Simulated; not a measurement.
## Geometry relaxation of HfSi2 (part 2 of 2)

HfSi2 (slab, 12 atoms in the cell); DFT PBEsol, scalar-relativistic, plane waves, PAW, no spin polarisation; cutoff 420 eV, 10×10×1 k-mesh, Gaussian smearing of 0.1 eV. The structure derives from an entry of the Crystallography Open Database. It belongs to a series of runs on one base structure; here: (0 1 0) slab, atoms relaxed.

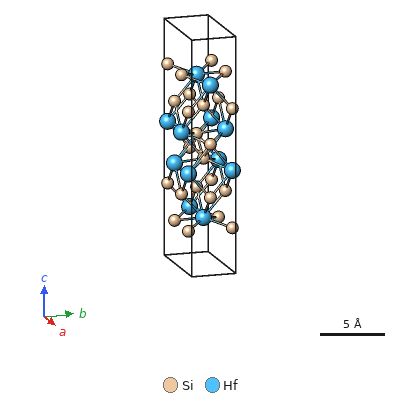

The geometry at step 3 of the log (ball-and-stick view of the 2 × 1 repeat of the cell, with the vacuum cut short, seen slightly off an axis).

**Output, continued**
```
Levels:          The Fermi level and band energies are counted from a zero that moves with the ramp; work functions are not
--- Per-component energies (eV) ---
  E_band       = -1271.587825
  E_kinetic    = 2036.597994
  E_local      = -163515.319487  (includes V_loc(G=0)·N_el)
  E_nonlocal   = -4748.459100
  E_hartree    = 80372.454696
  E_xc         = -1637.809653
  E_vxc        = -1451.482536  (∫ρ·V_xc dr)
  E_paw        = -31218.323249  (= ΣΔE_a)
  E_vpaw       = 5662.267775  (= ΣTr[D̂ρ^β])
  E_aug_tail   = 0.000045  (compensation charges beyond the density's cutoff)
  E_efield     = 0.000000  (sawtooth field / dipole correction)
  E_vefield    = -0.000000  (∫n·V_field dr)
  E_ewald      = 51336.747042
  E_core_change = 5.256852  (= ΣΔE_core)
  E_smearing   = -0.016548  (= −TS)
  E_closure    = 0.000000  (closes the sum)
  Σ components = -67368.871408   (vs F -67368.871408, Δ=0.00e0)
--- Forces (eV/Å), atoms counted from 1 ---
  atom   1  Si    -0.00000000    -0.00000000     0.00095346
  atom   2  Hf     0.00000000    -0.00000000    -0.00077863
  atom   3  Si     0.00000000     0.00000000    -0.00203271
  atom   4  Si     0.00000000     0.00000000    -0.00068485
  atom   5  Hf    -0.00000000     0.00000000     0.01346810
  atom   6  Si     0.00000000     0.00000000    -0.01780964
  atom   7  Si    -0.00000000     0.00000000     0.01781046
  atom   8  Hf     0.00000000    -0.00000000    -0.01346660
  atom   9  Si    -0.00000000     0.00000000     0.00068285
  atom  10  Si    -0.00000000     0.00000000     0.00203090
  atom  11  Hf    -0.00000000    -0.00000000     0.00077950
  atom  12  Si     0.00000000    -0.00000000    -0.00095263
  max |Σ_I F_I| component: 2.11e-7 eV/Å
--- Band table (eV; the first three rows and the last of 36) ---
  k-point 0: bands = ["-55.6511", "-55.6451", "-55.4832", "-55.4832", "-24.5009", "-24.4025", "-24.3803", "-24.3746", "-24.3610", "-24.3354", "-24.3245", "-24.3238", "-24.1571", "-24.1571", "-24.1544", "-24.1544", "-6.5706", "-6.0524", "-5.6899", "-5.6689", "-5.6645", "-5.6643", "-5.6615", "-5.6605", "-5.6590", "-5.6566", "-5.6527", "-5.6525", "-5.6495", "-5.6493", "-5.6409", "-5.6388", "-5.5227", "-5.5226", "-5.5057", "-5.5057", "-5.5046", "-5.5046", "-5.4984", "-5.4984", "-5.4721", "-5.4721", "-5.4547", "-5.4547", "-5.4545", "-5.4545", "-5.2423", "-3.1103", "-2.6571", "-1.4082", "1.4930", "2.4061", "2.5844", "2.8956", "3.0233", "3.0496", "3.1717", "3.2552", "3.5169", "3.5872", "3.6837", "3.8165", "3.8870", "4.7451", "4.8378", "6.7035", "6.9030", "6.9309", "6.9405", "6.9564", "6.9637", "7.3490", "7.7247", "7.7985", "7.9002", "7.9084", "7.9414", "7.9609", "8.0501", "8.1475", "8.6720", "8.7774"]
  k-point 1: bands = ["-55.6508", "-55.6448", "-55.4829", "-55.4828", "-24.4989", "-24.4166", "-24.3933", "-24.3733", "-24.3595", "-24.3342", "-24.3231", "-24.3224", "-24.1704", "-24.1704", "-24.1532", "-24.1532", "-6.4494", "-5.9394", "-5.6821", "-5.6687", "-5.6638", "-5.6632", "-5.6621", "-5.6618", "-5.6577", "-5.6575", "-5.6526", "-5.6519", "-5.6508", "-5.6496", "-5.6412", "-5.6387", "-5.5220", "-5.5220", "-5.5061", "-5.5060", "-5.5056", "-5.5056", "-5.4975", "-5.4975", "-5.4725", "-5.4725", "-5.4562", "-5.4561", "-5.4531", "-5.4531", "-5.1589", "-2.9742", "-2.5514", "-1.2898", "1.3823", "1.6681", "1.6770", "2.8196", "2.9822", "3.1092", "3.2397", "3.3313", "3.4546", "3.7054", "3.7698", "3.8500", "4.0787", "5.0022", "5.2094", "6.3823", "6.4367", "6.4400", "6.5803", "6.7623", "6.9531", "7.2287", "7.4395", "7.6564", "7.6958", "7.8521", "7.9913", "8.0828", "8.4377", "8.8257", "8.8416", "9.1108"]
  k-point 2: bands = ["-55.6499", "-55.6440", "-55.4820", "-55.4820", "-24.4940", "-24.4533", "-24.4273", "-24.3698", "-24.3557", "-24.3311", "-24.3194", "-24.3189", "-24.2049", "-24.2049", "-24.1500", "-24.1500", "-6.1005", "-5.6692", "-5.6681", "-5.6671", "-5.6645", "-5.6620", "-5.6607", "-5.6587", "-5.6579", "-5.6540", "-5.6530", "-5.6491", "-5.6486", "-5.6420", "-5.6385", "-5.5964", "-5.5205", "-5.5204", "-5.5094", "-5.5083", "-5.5052", "-5.5052", "-5.4953", "-5.4945", "-5.4735", "-5.4735", "-5.4599", "-5.4589", "-5.4494", "-5.4494", "-4.9190", "-2.5805", "-2.2435", "-0.9495", "0.2733", "0.3442", "1.0675", "2.5118", "2.8142", "3.0880", "3.2980", "3.4921", "3.5461", "3.7308", "3.7674", "3.9122", "4.2610", "5.1689", "5.6392", "5.6476", "5.6512", "5.9554", "6.3600", "6.5157", "6.5236", "6.7231", "7.0830", "7.5805", "7.5811", "8.1667", "8.3674", "8.4314", "9.4944", "9.5762", "9.6092", "9.6803"]
  k-point 35: bands = ["-55.6416", "-55.6416", "-55.4767", "-55.4767", "-24.5103", "-24.5103", "-24.4960", "-24.4960", "-24.3748", "-24.3748", "-24.2956", "-24.2956", "-24.2738", "-24.2738", "-24.2714", "-24.2714", "-5.6770", "-5.6770", "-5.6601", "-5.6601", "-5.6583", "-5.6583", "-5.6547", "-5.6547", "-5.6502", "-5.6502", "-5.6498", "-5.6498", "-5.6445", "-5.6445", "-5.5159", "-5.5159", "-5.5144", "-5.5144", "-5.5098", "-5.5098", "-5.4848", "-5.4848", "-5.4809", "-5.4809", "-5.4490", "-5.4490", "-5.4487", "-5.4487", "-2.8155", "-2.8155", "-1.6818", "-1.6818", "-1.3930", "-1.3930", "-1.3860", "-1.3860", "0.0560", "0.0560", "0.6504", "0.6504", "2.3063", "2.3063", "2.4199", "2.4199", "3.5200", "3.5200", "3.5276", "3.5276", "4.1686", "4.1686", "4.1687", "4.1687", "6.0891", "6.0891", "7.6581", "7.6581", "8.8618", "8.8618", "9.2007", "9.2007", "9.5075", "9.5075", "9.5773", "9.5773", "10.0253", "10.0253"]
--- Relaxed structure (4 steps of the walk, 4 accepted, 0 SCFs on fresh bases) ---
  F+E_penalty+E_count = -67368.87140809 eV   max|allowed force component| = 1.781e-2 eV/Å
  atoms:
    - { symbol: Si, position: [0.7499999999999999, 1.839412854084154e-33, 0.2767454068537321] }
    - { symbol: Hf, position: [0.24999999999999997, 0.5, 0.29657434275196703] }
    - { symbol: Si, position: [0.24999999999999997, 2.746469034447867e-35, 0.3708644726869216] }
    - { symbol: Si, position: [0.7499999999999999, 0.5, 0.37115580615671556] }
    - { symbol: Hf, position: [0.7499999999999999, 1.5917153559867636e-34, 0.446431655619311] }
    - { symbol: Si, position: [0.24999999999999997, 0.5, 0.47121747600987907] }
    - { symbol: Si, position: [0.7499999999999999, 0.5, 0.5287825186608601] }
    - { symbol: Hf, position: [0.24999999999999997, -1.5082391864594555e-34, 0.5535683426610539] }
    - { symbol: Si, position: [0.24999999999999997, 0.5, 0.628844201675931] }
    - { symbol: Si, position: [0.7499999999999999, -3.0453343327555095e-35, 0.6291355347063727] }
    - { symbol: Hf, position: [0.7499999999999999, 0.5, 0.7034256565238984] }
    - { symbol: Si, position: [0.24999999999999997, -1.8145761172247944e-33, 0.7232545856933579] }
```

**Trajectory as extended XYZ (Å, eV, eV/Å), 4 frames, from step=1 to step=4**
```
12
Lattice="3.6361 0.0000 0.0000 0.0000 3.6500 0.0000 0.0000 0.0000 27.7618" Properties=species:S:1:pos:R:3:forces:R:3 step=1 energy=-67368.77561
Si    2.7271    0.0000    7.5000    0.0000   0.0000   0.5418
Hf    0.9090    1.8250    8.2103    0.0000   0.0000  -0.2917
Si    0.9090    0.0000   10.2915    0.0000   0.0000  -0.1840
Si    2.7271    1.8250   10.2978    0.0000   0.0000  -0.1681
Hf    2.7271    0.0000   12.3790    0.0000   0.0000   0.2230
Si    0.9090    1.8250   13.0893    0.0000   0.0000  -0.0997
Si    2.7271    1.8250   14.6725    0.0000   0.0000   0.0997
Hf    0.9090    0.0000   15.3828    0.0000   0.0000  -0.2230
Si    0.9090    1.8250   17.4640    0.0000   0.0000   0.1681
Si    2.7271    0.0000   17.4703    0.0000   0.0000   0.1840
Hf    2.7271    1.8250   19.5515    0.0000   0.0000   0.2917
Si    0.9090    0.0000   20.2618    0.0000   0.0000  -0.5418
12
Lattice="3.6361 0.0000 0.0000 0.0000 3.6500 0.0000 0.0000 0.0000 27.7618" Properties=species:S:1:pos:R:3:forces:R:3 step=2 energy=-67368.84408
Si    2.7271    0.0000    7.6992    0.0000   0.0000  -0.1900
Hf    0.9090    1.8250    8.1921    0.0000   0.0000   0.1507
Si    0.9090    0.0000   10.2506    0.0000   0.0000   0.2065
Si    2.7271    1.8250   10.2588    0.0000   0.0000   0.2087
Hf    2.7271    0.0000   12.3893    0.0000   0.0000  -0.3006
Si    0.9090    1.8250   13.0847    0.0000   0.0000  -0.0679
Si    2.7271    1.8250   14.6771    0.0000   0.0000   0.0679
Hf    0.9090    0.0000   15.3725    0.0000   0.0000   0.3006
Si    0.9090    1.8250   17.5030    0.0000   0.0000  -0.2087
Si    2.7271    0.0000   17.5112    0.0000   0.0000  -0.2065
Hf    2.7271    1.8250   19.5698    0.0000   0.0000  -0.1507
Si    0.9090    0.0000   20.0626    0.0000   0.0000   0.1900
12
Lattice="3.6361 0.0000 0.0000 0.0000 3.6500 0.0000 0.0000 0.0000 27.7618" Properties=species:S:1:pos:R:3:forces:R:3 step=3 energy=-67368.87080
Si    2.7271    0.0000    7.7002    0.0000   0.0000  -0.0175
Hf    0.9090    1.8250    8.2455    0.0000   0.0000  -0.0156
Si    0.9090    0.0000   10.3053    0.0000   0.0000  -0.0088
Si    2.7271    1.8250   10.3135    0.0000   0.0000  -0.0092
Hf    2.7271    0.0000   12.3988    0.0000   0.0000   0.0175
Si    0.9090    1.8250   13.0836    0.0000   0.0000  -0.0344
Si    2.7271    1.8250   14.6782    0.0000   0.0000   0.0344
Hf    0.9090    0.0000   15.3630    0.0000   0.0000  -0.0175
Si    0.9090    1.8250   17.4484    0.0000   0.0000   0.0093
Si    2.7271    0.0000   17.4565    0.0000   0.0000   0.0088
Hf    2.7271    1.8250   19.5163    0.0000   0.0000   0.0156
Si    0.9090    0.0000   20.0616    0.0000   0.0000   0.0175
12
Lattice="3.6361 0.0000 0.0000 0.0000 3.6500 0.0000 0.0000 0.0000 27.7618" Properties=species:S:1:pos:R:3:forces:R:3 step=4 energy=-67368.87141
Si    2.7271    0.0000    7.6830    0.0000   0.0000   0.0010
Hf    0.9090    1.8250    8.2334    0.0000   0.0000  -0.0008
Si    0.9090    0.0000   10.2959    0.0000   0.0000  -0.0020
Si    2.7271    1.8250   10.3040    0.0000   0.0000  -0.0007
Hf    2.7271    0.0000   12.3938    0.0000   0.0000   0.0135
Si    0.9090    1.8250   13.0819    0.0000   0.0000  -0.0178
Si    2.7271    1.8250   14.6800    0.0000   0.0000   0.0178
Hf    0.9090    0.0000   15.3681    0.0000   0.0000  -0.0135
Si    0.9090    1.8250   17.4579    0.0000   0.0000   0.0007
Si    2.7271    0.0000   17.4659    0.0000   0.0000   0.0020
Hf    2.7271    1.8250   19.5284    0.0000   0.0000   0.0008
Si    0.9090    0.0000   20.0789    0.0000   0.0000  -0.0010
```

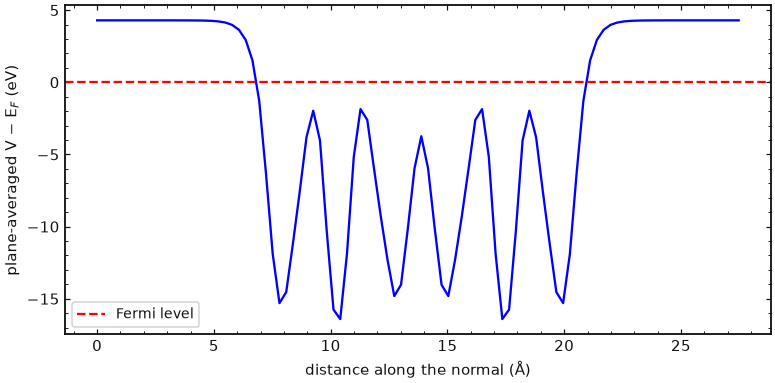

Plane average of the electrostatic potential energy of an electron across the cell, from the Fermi level. The vacuum level lies 4.29 eV above the Fermi level.

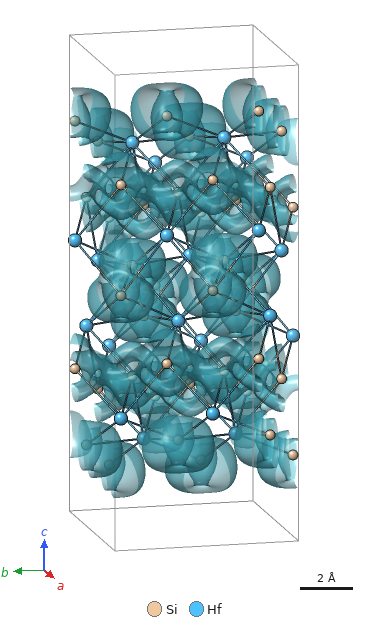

Isosurface of the electron localisation function at 0.65 (cyan), seen at an oblique angle. Core shells and regions of very low density are left out. Sticks mark near contacts. Counts are for one cell; the picture repeats the cell along the surface. Profiles from the grid: Si–Si (2.42 Å): the ELF peaks at about 0.70 between the atoms. Hf–Si (2.63 Å): the ELF is about 0.40 at the midpoint (no shared pair; the contact is polar). The plotted fields are those of the smooth pseudo-waves, so they aren't physical inside the PAW spheres.

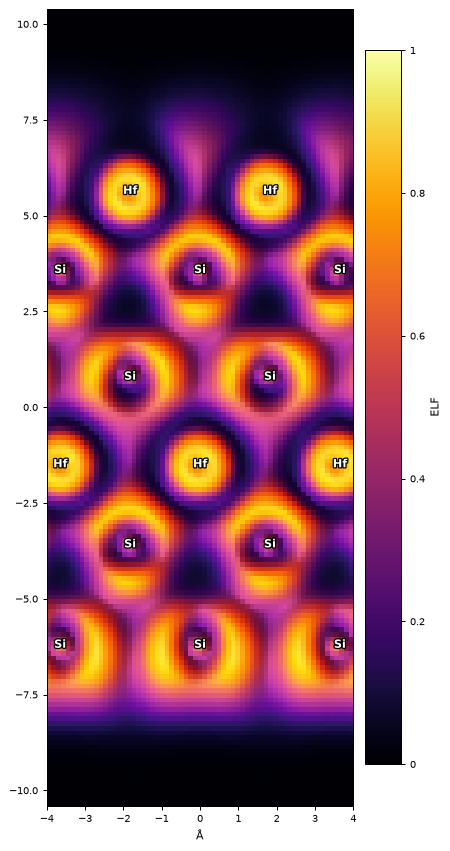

ELF on the (100) plane of the calculation cell, a cut from vacuum to vacuum. Hf–Si (2.75 Å): the ELF is about 0.35 at the midpoint; no shared pair; the contact is polar. Hf–Si (2.93 Å): the ELF is about 0.25 at the midpoint (no shared pair; the contact is polar). The strong features right at Hf lie inside the PAW spheres (semicore, d or f shells) and say nothing about bonding.

The run was set up as follows.

**The input**
```yaml
crystal:
  lattice:
    - [3.6361020322, 0.0, 0.0]
    - [0.0, 3.6500014011, 0.0]
    - [0.0, 0.0, 27.7618170813]
  atoms:
    - { symbol: Si, position: [0.75, 0.0, 0.2701552272] }
    - { symbol: Hf, position: [0.25, 0.5, 0.2957399785] }
    - { symbol: Si, position: [0.25, 0.0, 0.3707073713] }
    - { symbol: Si, position: [0.75, 0.5, 0.3709341979] }
    - { symbol: Hf, position: [0.75, 0.0, 0.4459015907] }
    - { symbol: Si, position: [0.25, 0.5, 0.471486342] }
    - { symbol: Si, position: [0.75, 0.5, 0.528513658] }
    - { symbol: Hf, position: [0.25, 0.0, 0.5540984093] }
    - { symbol: Si, position: [0.25, 0.5, 0.6290658021] }
    - { symbol: Si, position: [0.75, 0.0, 0.6292926287] }
    - { symbol: Hf, position: [0.75, 0.5, 0.7042600215] }
    - { symbol: Si, position: [0.25, 0.0, 0.7298447728] }
basis:
  ecutwfc: 420
kpoints:
  mp_grid: { grid: [10, 10, 1] }
hamiltonian:
  xc: pbesol
scf:
  occupations: { method: gaussian, width: 0.1 }
output:
  forces: true
  eigenvalues: true
  write_density: true
  write_potential: true
  elf: true
  volumetric_format: npy
relax:
  adjacent_minimum: "off"
  f_tol: 0.02
  max_steps: 60
efield:
  axis: 3
  dipole_correction: true
  ramp_width: 0.04
```

Command:
```bash
dft run input.yaml --threads 1 --pin off --max-ram 2560MiB --backend cpu --events-out ev --progress --plain --runs-dir out
```

**Summary**

| quantity | value |
| --- | --- |
| outcome | converged |
| electrons treated | 136 |
| free energy | −67368.8714 eV |
| work function, top face | 4.29 eV |
| work function, bottom face | 4.29 eV |
| Fermi energy | 6.117 eV |
| gap on the k-point mesh | none (metallic) |
| final volume | 368.45 Å³ |
| work function (upper face) | 4.29 eV |
| largest force (length of the vector) at the end | 0.018 eV/Å |
| hardware | 1 thread of AMD EPYC (Zen 3), 32 GiB of memory available, shared host |
| wall time | 9.8 min |
| peak memory | 1.1 GiB |

**Remarks**

Warnings of the run: the exchange-correlation potential is rough where the density is thin. Spin–orbit coupling is left out, which matters for Hf.
